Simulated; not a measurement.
**ZrO₂: a changed input and its effect**

System: ZrO₂ (Fm-3m, 3 atoms in the cell).
Method of the first run: DFT, PBE, plane waves, PAW, Ueff = 6 eV on Zr d, no spin polarisation.

The structure derives from an entry of the Crystallography Open Database. Text and figures count atoms from 1; the logs count them from 0 in places.

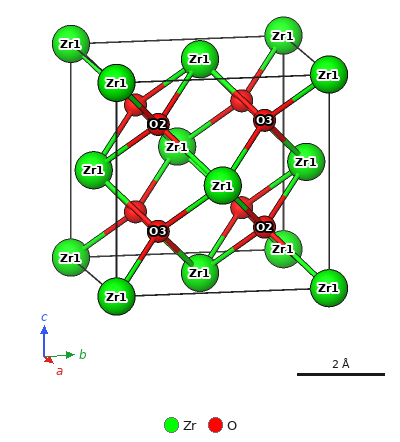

The structure (ball-and-stick view of the cell 4 times as large as that of the calculation, set on its symmetry axes, seen slightly off an axis; atoms are numbered from 1 in the order of the input).

## Input file, the first run
```yaml
crystal:
  lattice:
    - [0.0, 2.5056815393, 2.5056815393]
    - [2.5056815393, 0.0, 2.5056815393]
    - [2.5056815393, 2.5056815393, 0.0]
  atoms:
    - { symbol: Zr, position: [0.0, 0.0, 0.0] }
    - { symbol: O, position: [0.25, 0.25, 0.25] }
    - { symbol: O, position: [0.75, 0.75, 0.75] }
basis:
  ecutwfc: 420
kpoints:
  mp_grid: { grid: [8, 8, 8] }
hamiltonian:
  xc: pbe
  hubbard: { sites: [{ species: Zr, l: d, u_eff: 6.0 }], double_counting: fll }
scf:
  occupations: { method: gaussian, width: 0.02 }
  mixing: { preconditioner: none }
output:
  forces: true
  eigenvalues: true
  stress: true
```

Command:
```bash
dft run input.yaml --threads 1 --pin off --max-ram 2560MiB --backend cpu --events-out ev --progress --plain --runs-dir out
```

Hardware: 1 thread of Arm Neoverse V1, 24 GiB of memory available, shared host.

## Output, shortened to warnings, some set-up lines, iterations and results (the first run)
```
Basis set: ecut = 420 eV, 609 PW (Γ), exchange–correlation on 48×48×48 points (8 copies of the dense FFT grid, shifted against one another)
Symmetry: 48 space group operations
k-points: 29 of 512
Initial density: superposition of atomic densities (chi_scale 0.1, normalization cell, long waves kept (reshape's long-wave potential 0.00 eV rms))
[...]
SCF iter   1: F=—  HF=-5319.407830 eV  |F-HF|=—  |Δ(HF+E_count)|=         —  Δρ=9.31e-2  dr2=2.86e0  ethr=3.10e-3  ⟨swp⟩=5.9  Hψ=2095  notcnv=0
SCF iter   2: F=—  HF=-5319.064491 eV  |F-HF|=—  |Δ(HF+E_count)|=   3.43e-1  Δρ=7.07e-2  dr2=8.94e-1  ethr=3.10e-3  ⟨swp⟩=2.6  Hψ=1063  notcnv=0
SCF iter   3: F=—  HF=-5318.902991 eV  |F-HF|=—  |Δ(HF+E_count)|=   1.62e-1  Δρ=2.03e-2  dr2=8.73e-2  ethr=3.10e-3  ⟨swp⟩=2.0  Hψ=788  notcnv=0
SCF iter   4: F=—  HF=-5318.943783 eV  |F-HF|=—  |Δ(HF+E_count)|=   4.08e-2  Δρ=3.38e-3  dr2=2.47e-3  ethr=3.64e-4  ⟨swp⟩=2.0  Hψ=796  notcnv=0
SCF iter   5: F=—  HF=-5318.946475 eV  |F-HF|=—  |Δ(HF+E_count)|=   2.69e-3  Δρ=6.66e-4  dr2=8.23e-5  ethr=1.03e-5  ⟨swp⟩=2.7  Hψ=908  notcnv=0
SCF iter   6: F=—  HF=-5318.946574 eV  |F-HF|=—  |Δ(HF+E_count)|=   9.84e-5  Δρ=1.65e-4  dr2=6.13e-6  ethr=3.43e-7  ⟨swp⟩=2.4  Hψ=752  notcnv=0
SCF iter   7: F=—  HF=-5318.946573 eV  |F-HF|=—  |Δ(HF+E_count)|=   1.11e-6  Δρ=3.84e-5  dr2=2.32e-7  ethr=2.56e-8  ⟨swp⟩=2.1  Hψ=600  notcnv=0
SCF iter   8: F=-5318.946573 eV  HF=-5318.946573 eV  |F-HF|=3.18e-10  |Δ(HF+E_count)|=   1.32e-8  Δρ=2.04e-6  dr2=3.33e-10  ethr=4.17e-10  ⟨swp⟩=5.2  Hψ=1825  notcnv=0
SCF 1 converged in 8 iterations: F = -5318.946573 eV  dr2 = 3.33e-10
SCF converged after 8 iterations
Free energy (F): -5318.946573 eV
Harris-Foulkes:  -5318.946573 eV  (|F-HF|=3.18e-10)
Internal energy: -5318.946573 eV  (E = F + TS)
E sigma→0 (E₀):  -5318.946573 eV
Fermi energy:    15.973110 eV
--- Per-component energies (eV) ---
  E_band       = -36.756794
  E_kinetic    = 694.817689
  E_local      = -1106.527286  (includes V_loc(G=0)·N_el)
  E_nonlocal   = 170.179955
  E_hartree    = 368.796075
  E_xc         = -314.059687
  E_vxc        = -385.584054  (∫ρ·V_xc dr)
  E_hubbard    = 4.517545  (on-site DFT+U / exact-exchange correction)
  E_vhub       = 3.265208  (the Hubbard potential's part of the band-sum identity)
  E_paw        = -3269.327858  (= ΣΔE_a)
  E_vpaw       = -150.505531  (= ΣTr[D̂ρ^β])
  E_aug_tail   = 0.005040  (compensation charges beyond the density's cutoff)
  E_ewald      = -1867.348047
  E_smearing   = -0.000000  (= −TS)
  E_closure    = -0.000000  (closes the sum)
  Σ components = -5318.946573   (vs F -5318.946573, Δ=0.00e0)
--- Forces (eV/Å), atoms counted from 1 ---
  atom   1  Zr    -0.00000000     0.00000000    -0.00000000
  atom   2  O      0.00000000     0.00000000    -0.00000000
  atom   3  O      0.00000000    -0.00000000     0.00000000
  max |Σ_I F_I| component: 2.89e-18 eV/Å
--- Stress (GPa, compression-positive) ---
       25.673927      -0.000000      -0.000000
        0.000000      25.673927       0.000000
       -0.000000       0.000000      25.673927
  P = ⅓ Tr σ = 25.6739 GPa (256.739 kbar)
Occupation matrices written to [file]
```

For the second run the input was changed thus:
```diff
-  hubbard: { sites: [{ species: Zr, l: d, u_eff: 6.0 }], double_counting: fll }
-  mixing: { preconditioner: none }
+  write_density: true
+  write_potential: true
+  elf: true
+  volumetric_format: npy
```

What does this change do to the results?

The total energies belong to different models, so their difference says nothing on which is more stable or more accurate. The gap on the mesh goes from 5.04 to 3.49 eV. The pressure goes from 25.67 to 16.67 GPa. The SCF takes 6 iterations against 8. The two runs start from different initial densities, which also moves the count.

## Output, shortened to warnings, some set-up lines, iterations and results (the second run)
```
Basis set: ecut = 420 eV, 609 PW (Γ), exchange–correlation on 48×48×48 points (8 copies of the dense FFT grid, shifted against one another)
Symmetry: 48 space group operations
k-points: 29 of 512
Initial density: superposition of atomic densities (neutral atoms: chi_scale 0, normalization atom), corrected by the library's trained network
[...]
SCF iter   1: F=—  HF=-5323.721301 eV  |F-HF|=—  |Δ(HF+E_count)|=         —  Δρ=2.26e-3  dr2=9.34e-4  ethr=1.77e-3  ⟨swp⟩=6.1  Hψ=2244  notcnv=0
SCF iter   2: F=—  HF=-5323.721175 eV  |F-HF|=—  |Δ(HF+E_count)|=   1.26e-4  Δρ=1.43e-3  dr2=4.27e-4  ethr=3.89e-6  ⟨swp⟩=2.0  Hψ=1160  notcnv=0
SCF iter   3: F=—  HF=-5323.721124 eV  |F-HF|=—  |Δ(HF+E_count)|=   5.06e-5  Δρ=6.40e-4  dr2=2.11e-5  ethr=1.78e-6  ⟨swp⟩=2.0  Hψ=647  notcnv=0
SCF iter   4: F=—  HF=-5323.721120 eV  |F-HF|=—  |Δ(HF+E_count)|=   4.60e-6  Δρ=1.58e-4  dr2=1.49e-6  ethr=8.81e-8  ⟨swp⟩=2.0  Hψ=798  notcnv=0
SCF iter   5: F=-5323.721126 eV  HF=-5323.721126 eV  |F-HF|=4.50e-8  |Δ(HF+E_count)|=   6.00e-6  Δρ=1.76e-5  dr2=3.23e-8  ethr=6.22e-9  ⟨swp⟩=2.0  Hψ=812  notcnv=0
SCF iter   6: F=-5323.721126 eV  HF=-5323.721126 eV  |F-HF|=5.89e-10  |Δ(HF+E_count)|=   5.60e-8  Δρ=3.14e-6  dr2=1.74e-9  ethr=1.35e-10  ⟨swp⟩=5.7  Hψ=2799  notcnv=0
SCF 1 converged in 6 iterations: F = -5323.721126 eV  dr2 = 1.74e-9
SCF converged after 6 iterations
Free energy (F): -5323.721126 eV
Harris-Foulkes:  -5323.721126 eV  (|F-HF|=5.89e-10)
Internal energy: -5323.721126 eV  (E = F + TS)
E sigma→0 (E₀):  -5323.721126 eV
Fermi energy:    14.672534 eV
--- Per-component energies (eV) ---
  E_band       = -42.471766
  E_kinetic    = 692.512377
  E_local      = -1104.061998  (includes V_loc(G=0)·N_el)
  E_nonlocal   = 171.324078
  E_hartree    = 366.417829
  E_xc         = -313.278976
  E_vxc        = -384.636770  (∫ρ·V_xc dr)
  E_paw        = -3269.291370  (= ΣΔE_a)
  E_vpaw       = -150.448669  (= ΣTr[D̂ρ^β])
  E_aug_tail   = 0.004981  (compensation charges beyond the density's cutoff)
  E_ewald      = -1867.348047
  E_smearing   = -0.000000  (= −TS)
  E_closure    = 0.000000  (closes the sum)
  Σ components = -5323.721126   (vs F -5323.721126, Δ=0.00e0)
--- Forces (eV/Å), atoms counted from 1 ---
  atom   1  Zr    -0.00000000     0.00000000    -0.00000000
  atom   2  O      0.00000000     0.00000000    -0.00000000
  atom   3  O      0.00000000     0.00000000    -0.00000000
  max |Σ_I F_I| component: 1.04e-17 eV/Å
--- Stress (GPa, compression-positive) ---
       16.672730       0.000000      -0.000000
        0.000000      16.672730       0.000000
       -0.000000      -0.000000      16.672730
  P = ⅓ Tr σ = 16.6727 GPa (166.727 kbar)
```

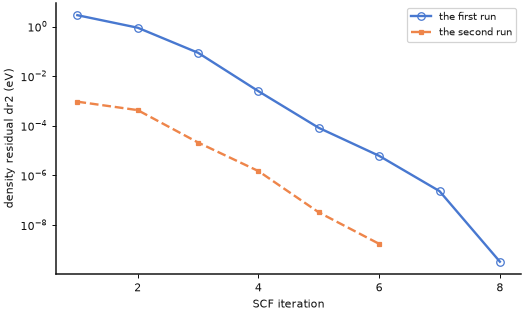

Convergence of the two runs: density residual dr2 against the SCF iteration. The first run takes 8 iterations in all, and the second run takes 6.

## The two runs side by side

| quantity | the first run | the second run |
| --- | --- | --- |
| outcome | converged | converged |
| free energy per atom (eV) | −1772.9822 | −1774.5737 |
| gap on the mesh (eV) | 5.04 | 3.49 |
| pressure (GPa) | 25.67 | 16.67 |
| largest force (eV/Å) | 0.000 | 0.000 |
| SCF iterations | 8 | 6 |
| irreducible k-points | 29 | 29 |
| plane waves at Γ | 609 | 609 |
| wall time (shared host) | 2 s | 1.3 s |

For the first run: The cell is under a pressure of 26 GPa at this level, so it is not at its equilibrium volume. For the second run: The cell is under a pressure of 16.7 GPa at this level, so it is not at its equilibrium volume.
